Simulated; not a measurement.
Geometry relaxation, with input and output: HfS₂ (part 2 of 2)

Continued. System: HfS₂ (P-3m1, 3 atoms in the cell). Method: DFT PBE+D3(BJ), scalar-relativistic, plane waves, PAW, no spin polarisation; cutoff 420 eV, 12×12×6 k-mesh, Gaussian smearing of 0.02 eV. The structure derives from a Materials Project entry.

Geometry of the input (Å; fractional positions):
```
3.6397  0.0000  0.0000
-1.8198  3.1520  0.0000
0.0000  0.0000  6.0556
Hf 0.0000  0.0000  0.0000
S  0.6667  0.3333  0.7640
S  0.3333  0.6667  0.2360
```

### The program's output, continued
```
relax step   7: F+E_penalty+E_count = -17531.16484849 eV  Δ(F+E_penalty+E_count) = -2.766e-5 eV  max|allowed force component| = 4.638e-4 eV/Å  Δτ_max = 0.0006 Å  P = -0.010 GPa  Ω = 64.976 Å³  energy of the carried Pulay correction = +6.475e-4 eV  (8 SCF iters, accepted)
Basis set: ecut = 420 eV, 1243 PW (Γ), exchange–correlation on 50×50×80 points (8 copies of the dense FFT grid, shifted against one another)
Initial wavefunctions: pseudopotential atomic-orbital guess (no wavefunctions were taken with the density)
iter 1 solved again at ethr=2.84e-7 eV; its pass at ethr=3.10e-3 eV (dr2=1.08e-4 eV) is discarded
SCF iter   1: F=—  HF=-17531.164185 eV  |F-HF|=—  |Δ(HF+E_count)|=         —  Δρ=5.49e-5  dr2=2.44e-7  ethr=2.84e-7  ⟨swp⟩=3.0  Hψ=16058  notcnv=0
preconditioner: auto → Resta (q_TF=auto, 2.495 Å⁻¹)  ε∞=5.6  [insulator: Δε(μ)=0.853 eV  Ē_g=11.754 eV  σ=0.020 eV  W_gap=1.00  n_scr=22 (ndim 8)  ℏωp=25.2 eV  f_vac=0.045  D(μ)=0.00/eV (n_scr^D=0)  ε∞_Penn≈5.6]
SCF iter   2: F=—  HF=-17531.164284 eV  |F-HF|=—  |Δ(HF+E_count)|=   9.86e-5  Δρ=4.17e-5  dr2=6.24e-7  ethr=6.42e-10  ⟨swp⟩=3.1  Hψ=5188  notcnv=0
SCF iter   3: F=—  HF=-17531.164284 eV  |F-HF|=—  |Δ(HF+E_count)|=   6.16e-8  Δρ=2.13e-5  dr2=8.73e-8  ethr=6.42e-10  ⟨swp⟩=2.0  Hψ=4151  notcnv=0
SCF iter   4: F=—  HF=-17531.164284 eV  |F-HF|=—  |Δ(HF+E_count)|=   6.27e-8  Δρ=5.42e-6  dr2=6.52e-9  ethr=2.30e-10  ⟨swp⟩=2.2  Hψ=3820  notcnv=0
SCF iter   5: F=—  HF=-17531.164284 eV  |F-HF|=—  |Δ(HF+E_count)|=   4.65e-9  Δρ=8.33e-7  dr2=1.11e-10  ethr=1.72e-11  ⟨swp⟩=2.0  Hψ=4148  notcnv=0
SCF iter   6: F=-17531.164284 eV  HF=-17531.164284 eV  |F-HF|=0.00e0  |Δ(HF+E_count)|=  2.91e-10  Δρ=2.27e-7  dr2=1.09e-11  ethr=1.00e-12  ⟨swp⟩=6.0  Hψ=11354  notcnv=0
SCF 8 converged in 6 iterations: F = -17531.164284 eV  dr2 = 1.09e-11
relax step   8: F+E_penalty+E_count = -17531.16428373 eV  Δ(F+E_penalty+E_count) = +5.648e-4 eV  max|allowed force component| = 6.665e-4 eV/Å  Δτ_max = 0.0000 Å  P = -0.013 GPa  Ω = 64.976 Å³  stress off target by 1.56e-2 GPa  SCF on the basis re-selected at this cell (its energy is not comparable with the rows above)  (6 SCF iters)
```

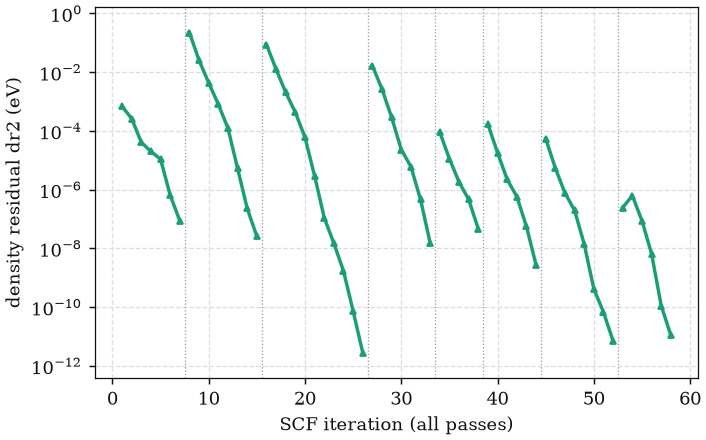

Figure 1. Convergence of the self-consistent field: density residual dr2 against the SCF iteration. The dotted lines part the SCF passes of the relaxation: geometry steps, rejected trials and re-solves on a re-selected basis. The 8 passes take 5 to 11 iterations each, 58 in all.

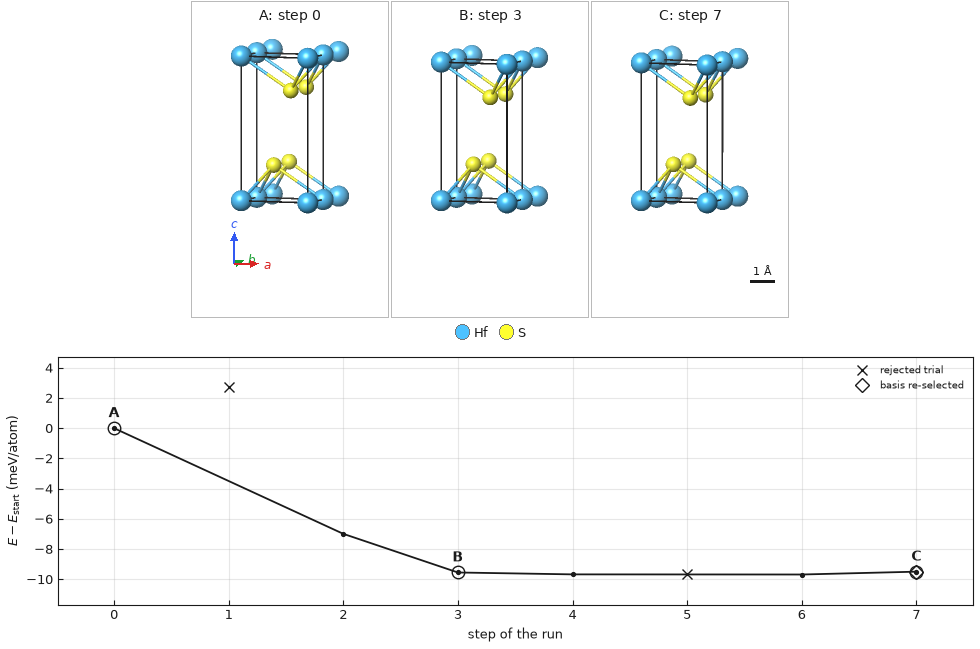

Figure 2. Frames of the relaxation (ball-and-stick view of the cell of the calculation, repeated 1 × 2 × 1, seen at an oblique angle) above the curves, on which the letters mark them (the first geometry is step 0 here and step 1 in the log).

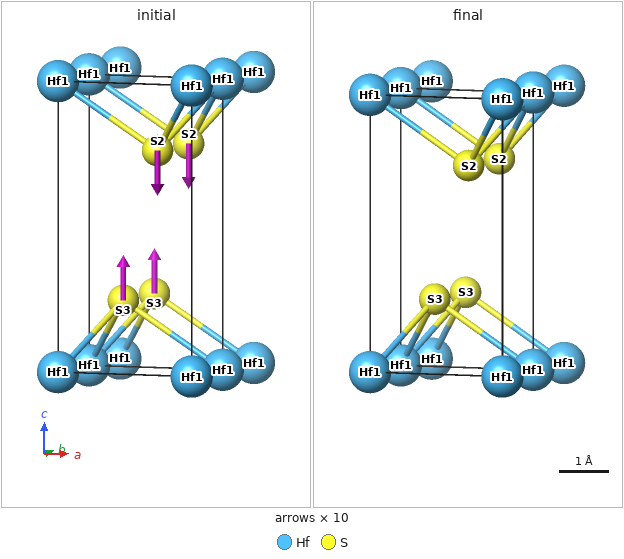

Figure 3. Before (left) and after (right) the relaxation, at one scale (ball-and-stick view of the cell of the calculation, repeated 1 × 2 × 1, seen at an oblique angle). The pink arrows give the displacements (without the part carried along by the change of the cell), magnified 10 times. The largest moves relative to the cell, 0.094 Å, are those of S2 and S3. Hf stays in place. Cell: a = b 3.640 → 3.606 Å (−0.9 %), c 6.056 → 5.770 Å (−4.7 %). Volume −6.5 %. The space group stays P-3m1 (No. 164). Over 6 geometry steps the energy falls by 9.7 meV per atom. Largest force component: 0.23 eV/Å at the start, 0.00067 eV/Å at the end. The pressure goes from −0.52 to −0.01 GPa. The line search rejected the trial steps at points 1, 5 (counted from 0) and went back. A last SCF at the same geometry on a re-selected plane-wave basis shifts the energy by +0.2 meV per atom. (Atoms are counted from 1 in the order of the input.)

```
basis re-selected at this cell: Δ(F+E_penalty+E_count) = +5.648e-4 eV, ΔP = -0.003 GPa vs the last step (what re-selecting the basis moved, of the pressure what is left beyond the Pulay correction that the steps carried, after the strain that the cell walked since its last selection, with what the two solves' SCF thresholds leave and, on support functions, any second-order correction that the steps lacked; it is no measure of the basis error at this ecutwfc). The dense FFT grid was sized anew with the basis: this SCF ran on 25×25×40 points, the steps before it on 25×25×45, so part of this shift can come from that change (see relax.cell in the input reference). This SCF's stress stands 1.56e-2 GPa from its target on what of the cell is left free (relax.cell.stress_tol is 5.00e-2 GPa) and its largest allowed force component is 6.67e-4 eV/Å (relax.f_tol is 5.00e-3 eV/Å): within both
SCF converged after 6 iterations
Free energy (F): -17531.164284 eV
Harris-Foulkes:  -17531.164284 eV  (|F-HF|=0.00e0)
Internal energy: -17531.164284 eV  (E = F + TS)
E sigma→0 (E₀):  -17531.164284 eV
Fermi energy:    10.082309 eV
--- Per-component energies (eV) ---
  E_band       = -190.705643
  E_kinetic    = 635.143141
  E_local      = -8015.996361  (includes V_loc(G=0)·N_el)
  E_nonlocal   = -1186.764907
  E_hartree    = 3701.609394
  E_xc         = -494.421424
  E_vxc        = -441.239302  (∫ρ·V_xc dr)
  E_paw        = -8127.522940  (= ΣΔE_a)
  E_vpaw       = 1414.932839  (= ΣTr[D̂ρ^β])
  E_aug_tail   = 0.000002  (compensation charges beyond the density's cutoff)
  E_ewald      = -4042.189047
  E_disp       = -1.022141  (pairwise vdW)
  E_smearing   = -0.000000  (= −TS)
  E_closure    = 0.000000  (closes the sum)
  Σ components = -17531.164284   (vs F -17531.164284, Δ=0.00e0)
--- Forces (eV/Å), atoms counted from 1 ---
  atom   1  Hf    -0.00000000    -0.00000000     0.00000000
  atom   2  S      0.00000000     0.00000000    -0.00066650
  atom   3  S     -0.00000000     0.00000000     0.00066650
  max |Σ_I F_I| component: 9.25e-18 eV/Å
--- Stress (GPa, compression-positive) ---
       -0.011953      -0.000000       0.000000
       -0.000000      -0.011953       0.000000
        0.000000       0.000000      -0.015637
  P = ⅓ Tr σ = -0.0132 GPa (-0.132 kbar)
--- Band table (eV; the first three rows and the last of 100) ---
  k-point 0: bands = ["-52.4569", "-21.1483", "-21.0331", "-21.0331", "-3.6915", "-2.5881", "-2.4146", "-2.3956", "-2.3956", "-2.3856", "-2.3856", "-2.3747", "-1.6893", "4.5812", "6.7517", "6.7517", "9.4814", "9.4814", "9.6560", "11.5101", "11.5101", "12.0623", "14.8176"]
  k-point 1: bands = ["-52.4569", "-21.1484", "-21.0331", "-21.0331", "-3.6309", "-2.6064", "-2.4146", "-2.3956", "-2.3956", "-2.3856", "-2.3856", "-2.3747", "-1.7859", "4.8240", "6.7650", "6.7650", "9.1525", "9.4357", "9.4357", "11.4962", "11.4962", "12.2007", "14.9426"]
  k-point 2: bands = ["-52.4569", "-21.1486", "-21.0331", "-21.0331", "-3.4815", "-2.6699", "-2.4146", "-2.3956", "-2.3956", "-2.3856", "-2.3856", "-2.3747", "-1.9745", "5.4370", "6.7926", "6.7926", "8.1744", "9.3463", "9.3463", "11.4680", "11.4680", "12.3348", "15.2131"]
  k-point 99: bands = ["-52.4488", "-21.1771", "-21.1771", "-21.1018", "-2.5090", "-2.5090", "-2.4023", "-2.4017", "-2.3939", "-2.3939", "-2.3790", "-1.9192", "-1.9192", "5.7197", "5.7197", "5.8087", "7.1915", "7.6947", "7.6947", "12.3650", "12.8106", "12.8106", "15.8852"]
--- Relaxed structure (7 steps of the walk, 5 accepted, 1 SCFs on fresh bases) ---
  F+E_penalty+E_count = -17531.16428373 eV   max|allowed force component| = 6.665e-4 eV/Å   (the final SCF, on the basis selected at the relaxed cell)
  cell:  # Å, volume = 64.9762 Å³
    - [3.6058628323733437, 1.364130347453574e-33, -1.5188160135053078e-17]
    - [-1.8029314161866719, 3.1227688153974245, 7.594080067526537e-18]
    - [-2.5269598499752647e-17, -4.160930670388424e-33, 5.770387660071128]
  atoms:
    - { symbol: Hf, position: [1.0635410641218454e-34, 1.7370301818828728e-36, 7.418412301374843e-68] }
    - { symbol: S, position: [0.6666666666666666, 0.3333333333333333, 0.7476059819184573] }
    - { symbol: S, position: [0.3333333333333333, 0.6666666666666666, 0.2523940180815425] }
```

### Trajectory as extended XYZ (Å, eV, eV/Å), 8 frames, from step=1 to step=8
```
3
Lattice="3.6397 0.0000 0.0000 -1.8198 3.1520 0.0000 0.0000 0.0000 6.0556" Properties=species:S:1:pos:R:3:forces:R:3 step=1 energy=-17531.13580 pressure_GPa=-0.52
Hf    0.0000    0.0000    0.0000    0.0000   0.0000   0.0000
S     1.8198    1.0507    4.6262    0.0000   0.0000  -0.2303
S     0.0000    2.1014    1.4294    0.0000   0.0000   0.2303
3
Lattice="3.5474 0.0000 0.0000 -1.7737 3.0721 0.0000 0.0000 0.0000 5.8394" Properties=species:S:1:pos:R:3:forces:R:3 step=2 energy=-17531.12753 pressure_GPa=-0.53 accepted=F
Hf    0.0000    0.0000    0.0000    0.0000   0.0000   0.0000
S     1.7737    1.0240    4.3181    0.0000   0.0000   0.4978
S     0.0000    2.0481    1.5212    0.0000   0.0000  -0.4978
3
Lattice="3.6125 0.0000 0.0000 -1.8063 3.1286 0.0000 0.0000 0.0000 5.9482" Properties=species:S:1:pos:R:3:forces:R:3 step=3 energy=-17531.15677 pressure_GPa=-0.49
Hf    0.0000    0.0000    0.0000    0.0000   0.0000   0.0000
S     1.8063    1.0429    4.4928    0.0000   0.0000  -0.0389
S     0.0000    2.0857    1.4554    0.0000   0.0000   0.0389
3
Lattice="3.6006 0.0000 0.0000 -1.8003 3.1182 0.0000 0.0000 0.0000 5.8001" Properties=species:S:1:pos:R:3:forces:R:3 step=4 energy=-17531.16445 pressure_GPa=-0.04
Hf    0.0000    0.0000    0.0000    0.0000   0.0000   0.0000
S     1.8003    1.0394    4.3386    0.0000   0.0000   0.0224
S     0.0000    2.0788    1.4615    0.0000   0.0000  -0.0224
3
Lattice="3.6071 0.0000 0.0000 -1.8035 3.1238 0.0000 0.0000 0.0000 5.7727" Properties=species:S:1:pos:R:3:forces:R:3 step=5 energy=-17531.16482 pressure_GPa=-0.08
Hf    0.0000    0.0000    0.0000    0.0000   0.0000   0.0000
S     1.8035    1.0413    4.3163    0.0000   0.0000   0.0053
S     0.0000    2.0825    1.4564    0.0000   0.0000  -0.0053
3
Lattice="3.6041 0.0000 0.0000 -1.8021 3.1213 0.0000 0.0000 0.0000 5.7687" Properties=species:S:1:pos:R:3:forces:R:3 step=6 energy=-17531.16480 pressure_GPa=0.16 accepted=F
Hf    0.0000    0.0000    0.0000    0.0000   0.0000   0.0000
S     1.8021    1.0404    4.3135    0.0000   0.0000  -0.0243
S     0.0000    2.0809    1.4553    0.0000   0.0000   0.0243
3
Lattice="3.6059 0.0000 0.0000 -1.8029 3.1228 0.0000 0.0000 0.0000 5.7704" Properties=species:S:1:pos:R:3:forces:R:3 step=7 energy=-17531.16485 pressure_GPa=-0.01
Hf    0.0000    0.0000    0.0000    0.0000   0.0000   0.0000
S     1.8029    1.0409    4.3140    0.0000   0.0000  -0.0005
S     0.0000    2.0818    1.4564    0.0000   0.0000   0.0005
3
Lattice="3.6059 0.0000 0.0000 -1.8029 3.1228 0.0000 0.0000 0.0000 5.7704" Properties=species:S:1:pos:R:3:forces:R:3 step=8 energy=-17531.16428 pressure_GPa=-0.01
Hf    0.0000    0.0000    0.0000    0.0000   0.0000   0.0000
S     1.8029    1.0409    4.3140    0.0000   0.0000  -0.0007
S     0.0000    2.0818    1.4564    0.0000   0.0000   0.0007
```

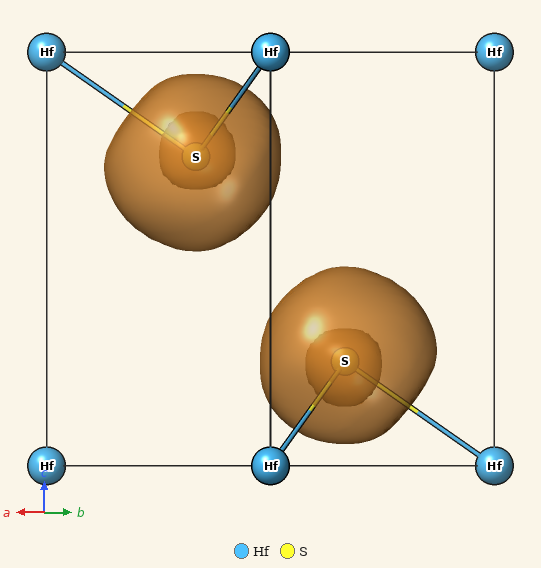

Figure 4. Isosurface of the ELF at 0.7 (orange), seen along [110]. Core shells and regions of very low density are left out. Sticks mark near contacts. The outline is the cell set on symmetry axes. Profiles from the grid: Hf–S (2.54 Å): the ELF is about 0.40 at the midpoint. The plotted fields are those of the smooth pseudo-waves, so they aren't physical inside the PAW spheres.

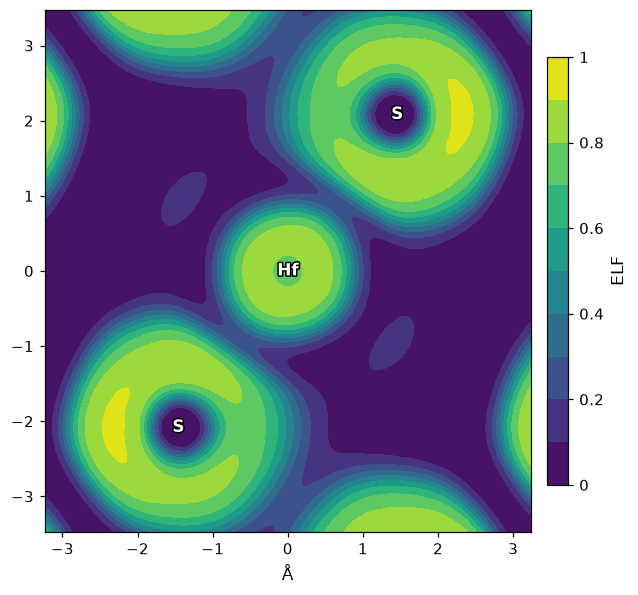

Figure 5. ELF on the (110) plane of the conventional cell. Atoms in the plane: Hf and S. Hf–S (2.54 Å): the ELF is about 0.40 at the midpoint. The strong features right at Hf lie inside the PAW spheres (semicore, d or f shells) and say nothing about bonding.

### Results in brief

| quantity | value |
| --- | --- |
| outcome | converged |
| space group (tolerance 0.01 Å) | P-3m1 (164) |
| electrons treated | 38 |
| free energy | −17531.1643 eV |
| Fermi energy | 10.082 eV |
| gap on the k-point mesh | 0.85 eV |
| pressure | −0.01 GPa |
| final volume | 64.98 Å³ |
| largest force (length of the vector) at the end | 0.001 eV/Å |
| final cell | a = 3.606 Å, b = 3.606 Å, c = 5.770 Å, α = 90.00°, β = 90.00°, γ = 120.00° |
| wall time | 26 s (CPU time 98 s) |
| peak memory | 0.48 GiB |

### Notes

Spin–orbit coupling is left out, which matters for Hf.
